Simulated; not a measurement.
**Band-structure calculation of CaSb2**

- system: CaSb2 (6 atoms in the cell)
- method: DFT PBE, scalar-relativistic, plane waves, PAW, no spin polarisation

The structure derives from a Materials Project entry. Figures and captions count atoms from 1; the log counts them from 0 in places.

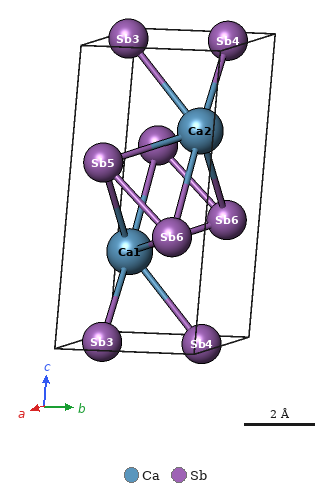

The structure as given in the input (ball-and-stick view of the cell of the calculation, seen slightly off an axis; atoms are numbered from 1 in the order of the input).

### Results in brief

```tsv
quantity	value
outcome	converged
space group (tolerance 0.01 Å)	P2₁/m (11)
electrons treated	80
free energy	−29575.3934 eV
Fermi energy	9.652 eV
gap on the k-point mesh	none (metallic)
pressure	0.00 GPa
largest force (length of the vector)	0.001 eV/Å
hardware	4 threads of Arm Neoverse V1, 24 GiB of memory available, shared host
wall time	1.9 min (CPU time 7.6 min)
peak memory	3 GiB
```

### The input
```yaml
crystal:
  lattice:
    - [4.6887627563, 0.0, -0.0611317181]
    - [0.0, 4.2884401784, 0.0]
    - [-2.139994277, 0.0, 8.6311411622]
  atoms:
    - { symbol: Ca, position: [0.4085669964, 0.25, 0.2913140474] }
    - { symbol: Ca, position: [0.5914330036, 0.75, 0.7086859526] }
    - { symbol: Sb, position: [0.7797718047, 0.25, 0.0148394217] }
    - { symbol: Sb, position: [0.2202281953, 0.75, 0.9851605783] }
    - { symbol: Sb, position: [0.0495529024, 0.25, 0.6212629872] }
    - { symbol: Sb, position: [0.9504470976, 0.75, 0.3787370128] }
basis:
  ecutwfc: 420
  ecutrho_ratio: 4
kpoints:
  mp_grid: { grid: [10, 10, 6] }
  band_path:
    path:
      - [0.0, 0.0, 0.0]
      - [0.0, 0.5, 0.0]
      - [0.0, 0.5, 0.5]
      - [0.0, 0.0, 0.5]
      - [0.0, 0.0, 0.0]
      - [-0.5, 0.0, 0.5]
      - [-0.5, 0.5, 0.5]
      - [0.0, 0.5, 0.0]
      - [-0.5, 0.5, 0.0]
      - [-0.5, 0.0, 0.0]
      - [0.0, 0.0, 0.0]
    npoints: 14
hamiltonian:
  xc: pbe
scf:
  occupations: { method: gaussian, width: 0.05 }
  n_extra_bands: 21
output:
  forces: true
  stress: true
  eigenvalues: true
  populations: true
  dos: { projected: true, de: 0.02, nscf_kmesh: { grid: [15, 15, 9] } }
  bader: true
```

Launched with:
```bash
dft run input.yaml --threads 4 --pin off --max-ram 10240MiB --backend cpu --events-out ev --progress --plain --runs-dir out
```

### The program's output
```
scf.n_extra_bands = 21 over 40 filled bands (N_el = 80.0): the run solves 61 bands
Engine: dft, aarch64-unknown-linux-gnu
Pseudopotentials: kind: paw
Pseudopotential: Ca, paw, valence charge 10, recommended cutoff 420 eV (normal), Ca.paw
Pseudopotential: Sb, paw, valence charge 15, recommended cutoff 420 eV (normal), Sb.paw
Functional definition: PBE
  parameter kappa = 0.804
  parameter beta = 0.06672455060314922
  exchange = pbe_x(kappa = kappa, mu = beta*pi^2/3)
  correlation = pbe_c(beta = beta)
Crystal: 6 atoms, lattice volume = 172.989 Å³
Basis set: ecut = 420 eV, 3391 PW (Γ), exchange–correlation on 64×60×120 points (8 copies of the dense FFT grid, shifted against one another)
Bands: 61, of which v1, the nominal top of the filled ones, is band 40 counted from 1 (39 counted from 0)
Symmetry: 4 space group operations
Space group: P21/m (ITA 11), of the structure as read, at distance tolerance 5.6e-5 Å
k-points: 192 of 600
Non-local potential: Ca, projectors of the file, l = 0: 3, l = 1: 2, l = 2: 2
Non-local potential: Sb, projectors of the file, l = 0: 2, l = 1: 2, l = 2: 2, l = 3: 2
PAW form: soft (Blöchl's): semilocal exchange-correlation on the pseudo side does not see the compensation charge
PAW one-centre angular grid: Ca, 110 points (default); XC on 64 Gauss nodes
PAW one-centre angular grid: Sb, 590 points (default); XC on 64 Gauss nodes
Initial density: superposition of atomic densities (neutral atoms: chi_scale 0, normalization atom), corrected by the library's trained network
Initial wavefunctions: pseudopotential atomic-orbital guess
Functional: x = pbe(κ = 0.804, μ = 0.2195149727645171), c = pbe(β = 0.06672455060314922)
SCF iter   1: F=—  HF=-29575.391017 eV  |F-HF|=—  |Δ(HF+E_count)|=         —  Δρ=1.40e-3  dr2=4.19e-3  ethr=1.77e-3  ⟨swp⟩=8.1  Hψ=59837  notcnv=0  defer=1206
preconditioner: auto → Kerker (q_TF=auto, 2.399 Å⁻¹)  [metal: Δε(μ)=0.017 eV  Ē_g=8.852 eV  σ=0.050 eV  W_gap=0.19  n_scr=44 (ndim 8)  ℏωp=13.8 eV  f_vac=0.000  D(μ)=1.84/eV (n_scr^D=4)]
SCF iter   2: F=—  HF=-29575.393151 eV  |F-HF|=—  |Δ(HF+E_count)|=   2.13e-3  Δρ=8.67e-4  dr2=1.57e-3  ethr=5.24e-6  ⟨swp⟩=2.4  Hψ=18420  notcnv=0  defer=1896
SCF iter   3: F=—  HF=-29575.393403 eV  |F-HF|=—  |Δ(HF+E_count)|=   2.53e-4  Δρ=2.62e-4  dr2=1.90e-4  ethr=1.96e-6  ⟨swp⟩=2.0  Hψ=10778  notcnv=0  defer=1896
SCF iter   4: F=—  HF=-29575.393394 eV  |F-HF|=—  |Δ(HF+E_count)|=   9.27e-6  Δρ=8.79e-5  dr2=2.10e-5  ethr=2.38e-7  ⟨swp⟩=2.0  Hψ=11098  notcnv=0  defer=1896
SCF iter   5: F=—  HF=-29575.393411 eV  |F-HF|=—  |Δ(HF+E_count)|=   1.74e-5  Δρ=3.04e-5  dr2=4.88e-6  ethr=2.63e-8  ⟨swp⟩=2.8  Hψ=15056  notcnv=0  defer=1896
SCF iter   6: F=—  HF=-29575.393411 eV  |F-HF|=—  |Δ(HF+E_count)|=   2.20e-7  Δρ=9.42e-6  dr2=8.41e-7  ethr=6.10e-9  ⟨swp⟩=2.4  Hψ=13290  notcnv=0  defer=1896
SCF iter   7: F=—  HF=-29575.393411 eV  |F-HF|=—  |Δ(HF+E_count)|=   9.22e-8  Δρ=4.76e-6  dr2=1.68e-7  ethr=1.05e-9  ⟨swp⟩=2.2  Hψ=11284  notcnv=0  defer=1896
SCF iter   8: F=-29575.393411 eV  HF=-29575.393411 eV  |F-HF|=1.07e-8  |Δ(HF+E_count)|=   2.23e-8  Δρ=1.75e-6  dr2=1.64e-8  ethr=1.25e-10  ⟨swp⟩=12.9  Hψ=62321  notcnv=0
SCF 1 converged in 8 iterations: F = -29575.393411 eV  dr2 = 1.64e-8
  greatest PAW one-centre occupation: 0.996 electrons in one spin orbital (limit 2), on the Sb atom at site 3 (counted from 0), in its partial waves of l = 2
```

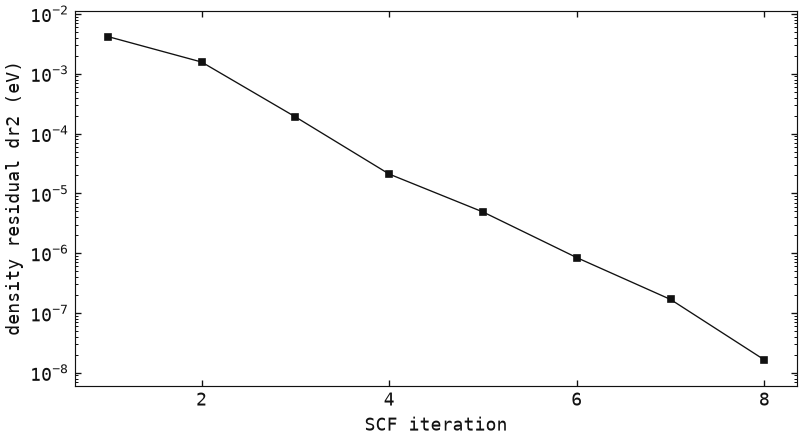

Convergence of the self-consistent field: density residual dr2 against the SCF iteration. The residual falls at every step.

```
NSCF: frozen V_eff on 141 k-points
NSCF: frozen V_eff on 544 k-points
SCF converged after 8 iterations
Free energy (F): -29575.393411 eV
Harris-Foulkes:  -29575.393411 eV  (|F-HF|=1.07e-8)
Internal energy: -29575.391184 eV  (E = F + TS)
E sigma→0 (E₀):  -29575.392297 eV
Entropy (-TS):   -0.002227 eV (-0.371 meV/atom)
Fermi energy:    9.651785 eV
--- Per-component energies (eV) ---
  E_band       = -930.969594
  E_kinetic    = 1385.493533
  E_local      = -7796.868771  (includes V_loc(G=0)·N_el)
  E_nonlocal   = 1576.362354
  E_hartree    = 3371.229327
  E_xc         = -829.616720
  E_vxc        = -729.341393  (∫ρ·V_xc dr)
  E_paw        = -20019.233266  (= ΣΔE_a)
  E_vpaw       = -2109.078662  (= ΣTr[D̂ρ^β])
  E_aug_tail   = -0.000019  (compensation charges beyond the density's cutoff)
  E_ewald      = -7262.757621
  E_smearing   = -0.002227  (= −TS)
  E_closure    = 0.000000  (closes the sum)
  Σ components = -29575.393411   (vs F -29575.393411, Δ=0.00e0)
--- Forces (eV/Å), atoms counted from 1 ---
  atom   1  Ca    -0.00112167    -0.00000000    -0.00007505
  atom   2  Ca     0.00112167     0.00000000     0.00007505
  atom   3  Sb    -0.00140867    -0.00000000    -0.00041853
  atom   4  Sb     0.00140867     0.00000000     0.00041853
  atom   5  Sb    -0.00066264     0.00000000     0.00021430
  atom   6  Sb     0.00066264    -0.00000000    -0.00021430
  max |Σ_I F_I| component: 3.25e-19 eV/Å
--- Stress (GPa, compression-positive) ---
        0.007199      -0.000000      -0.000398
       -0.000000       0.010496       0.000000
       -0.000398       0.000000      -0.004432
  P = ⅓ Tr σ = 0.0044 GPa (0.044 kbar)
--- Band table (eV; the first three rows and the last of 192) ---
  k-point 0: bands = ["-31.6953", "-31.6933", "-19.4856", "-19.4338", "-19.3728", "-19.3586", "-19.3125", "-19.3083", "-19.2936", "-19.2878", "-19.2615", "-19.2604", "-19.2527", "-19.2290", "-19.1950", "-19.1909", "-19.1870", "-19.1747", "-19.1663", "-19.1529", "-19.1524", "-19.1005", "-12.7619", "-12.7362", "-12.7304", "-12.7263", "-12.6893", "-12.6805", "-1.8803", "-0.9864", "1.3503", "3.2911", "6.3454", "6.6099", "7.0274", "7.3241", "7.3581", "7.6245", "9.1168", "10.0874", "10.1160", "10.7540", "11.1253", "11.2801", "11.8618", "12.4437", "12.4802", "12.6970", "12.7554", "13.3204", "13.4076", "13.4616", "13.6325", "13.7308", "13.8834", "14.0806", "15.9885", "16.2857", "17.3585", "17.5983", "17.8306"]
  k-point 1: bands = ["-31.6953", "-31.6933", "-19.4856", "-19.4338", "-19.3728", "-19.3586", "-19.3124", "-19.3083", "-19.2936", "-19.2878", "-19.2616", "-19.2604", "-19.2527", "-19.2290", "-19.1950", "-19.1909", "-19.1871", "-19.1747", "-19.1663", "-19.1529", "-19.1524", "-19.1005", "-12.7610", "-12.7365", "-12.7302", "-12.7272", "-12.6892", "-12.6806", "-1.8388", "-1.0730", "1.4564", "3.2754", "6.1646", "6.3482", "7.0544", "7.3390", "7.5805", "7.8277", "9.1376", "9.9288", "10.1021", "10.8231", "11.2425", "11.3559", "11.8800", "12.4617", "12.4634", "12.6098", "12.7730", "13.3709", "13.3973", "13.4244", "13.5443", "13.6653", "14.1351", "14.1504", "15.5929", "16.1127", "16.8892", "17.3883", "17.6744"]
  k-point 2: bands = ["-31.6953", "-31.6933", "-19.4856", "-19.4338", "-19.3728", "-19.3587", "-19.3124", "-19.3082", "-19.2935", "-19.2878", "-19.2616", "-19.2605", "-19.2527", "-19.2290", "-19.1950", "-19.1909", "-19.1872", "-19.1746", "-19.1663", "-19.1529", "-19.1523", "-19.1005", "-12.7589", "-12.7370", "-12.7299", "-12.7291", "-12.6888", "-12.6810", "-1.7210", "-1.2722", "1.6754", "3.2340", "5.6654", "6.3379", "7.1255", "7.3710", "7.4766", "8.4149", "9.0945", "9.8563", "10.0607", "10.9699", "10.9739", "11.6864", "12.0258", "12.4079", "12.5048", "12.7499", "12.7982", "13.1711", "13.2688", "13.4792", "13.6077", "13.8937", "14.0531", "14.2760", "14.8461", "15.9875", "16.3768", "16.8476", "17.5647"]
  k-point 191: bands = ["-31.6925", "-31.6925", "-19.4125", "-19.4125", "-19.3927", "-19.3927", "-19.2959", "-19.2959", "-19.2945", "-19.2945", "-19.2647", "-19.2647", "-19.2533", "-19.2533", "-19.2116", "-19.2116", "-19.1935", "-19.1935", "-19.1492", "-19.1492", "-19.1147", "-19.1147", "-12.7467", "-12.7467", "-12.7394", "-12.7394", "-12.7124", "-12.7124", "0.3784", "0.3784", "0.7956", "0.7956", "4.8291", "4.8291", "6.2257", "6.2257", "6.8735", "6.8735", "7.9841", "7.9841", "11.0204", "11.0204", "12.1146", "12.1146", "12.8955", "12.8955", "13.5731", "13.5731", "13.7268", "13.7268", "14.0242", "14.0242", "14.5150", "14.5150", "14.7969", "14.7969", "15.6722", "15.6722", "17.3607", "17.3607", "19.2747"]
--- Löwdin populations: 6 sites ---
  site symbol       q [e]
     0     Ca      8.4249
     1     Ca      8.4249
     2     Sb     15.4690
     3     Sb     15.4690
     4     Sb     15.6744
     5     Sb     15.6744
  spilling = 0.010793 (of n_electrons = 80.000000)
--- Bader charges: 6 sites ---
  site symbol  charge [e]  shift [e]
     0     Ca      1.3225     0.0000
     1     Ca      1.3225     0.0000
     2     Sb     -0.5377     0.0000
     3     Sb     -0.5377     0.0000
     4     Sb     -0.7848     0.0000
     5     Sb     -0.7848     0.0000
  estimated error of the sums over rays = 4.6e-4 e
```

### File bader_charges.tsv
```
# site	symbol	x_ang	y_ang	z_ang	partial_charge_e	electrons	volume_ang3	relative_density_drop	shared_charge_e	partial_wave_shift_e
# quadrature_error_electrons = 4.6e-4
0	Ca	1.2923	1.0721	2.4894	1.32247	18.67753	15.26	-	1.32247	0.00000
1	Ca	1.2565	3.2163	6.0806	1.32249	18.67751	15.26	-	1.32249	0.00000
2	Sb	3.6244	1.0721	0.0804	-0.53772	51.53772	33.77	-	-0.53772	0.00000
3	Sb	-1.0756	3.2163	8.4896	-0.53770	51.53770	33.77	-	-0.53770	0.00000
4	Sb	-1.0972	1.0721	5.3592	-0.78478	51.78478	37.46	-	-0.78478	0.00000
5	Sb	3.6459	3.2163	3.2108	-0.78476	51.78476	37.46	-	-0.78476	0.00000
```

### File populations.tsv
```
# site	symbol	l	j	q
# orbitals = lowdin
# n_electrons = 80.000000
# spilling = 0.010793
0	Ca	0_3S	-	1.992010
0	Ca	0_4S	-	0.438566
0	Ca	1_3P	-	5.994337
1	Ca	0_3S	-	1.992010
1	Ca	0_4S	-	0.438566
1	Ca	1_3P	-	5.994337
2	Sb	0_5S	-	1.830923
2	Sb	1_5P	-	3.639832
2	Sb	2_4D	-	9.998207
3	Sb	0_5S	-	1.830923
3	Sb	1_5P	-	3.639832
3	Sb	2_4D	-	9.998207
4	Sb	0_5S	-	1.828028
4	Sb	1_5P	-	3.848257
4	Sb	2_4D	-	9.998116
5	Sb	0_5S	-	1.828028
5	Sb	1_5P	-	3.848257
5	Sb	2_4D	-	9.998116
```

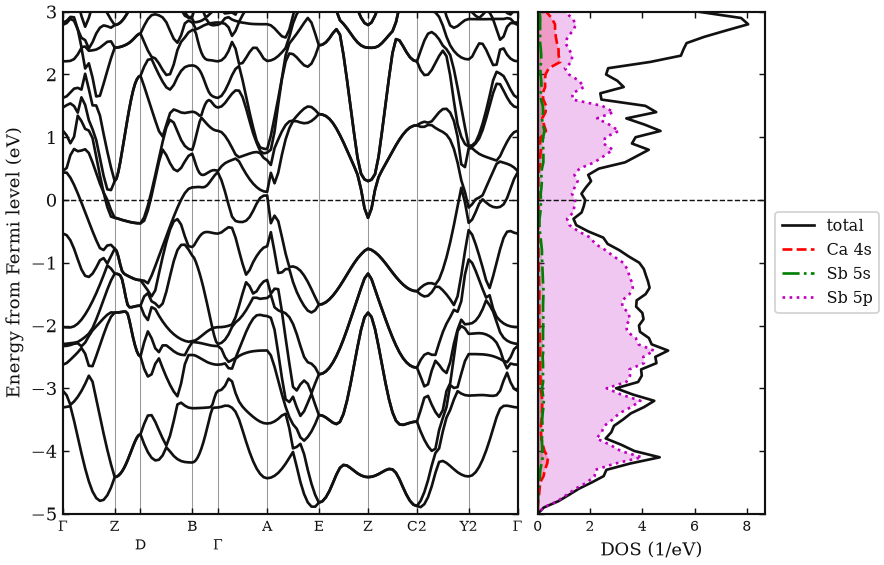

Band structure along Γ–Z–D–B–Γ–A–E–Z–C2–Y2–Γ and density of states (projected on Löwdin-orthogonalised atomic shells), with energies from the Fermi level. Bands cross the Fermi level: a metal at this level of theory.

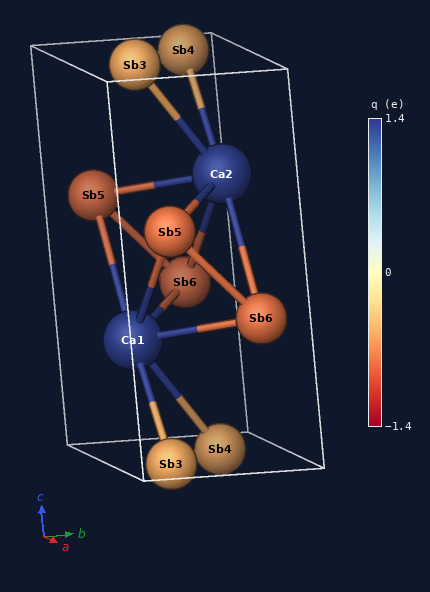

Bader charges, as the colour of each atom (ball-and-stick view of the cell of the calculation, seen slightly off an axis; atoms are numbered from 1 in the order of the input). By element: Ca +1.32 and Sb −0.78 to −0.54 e.
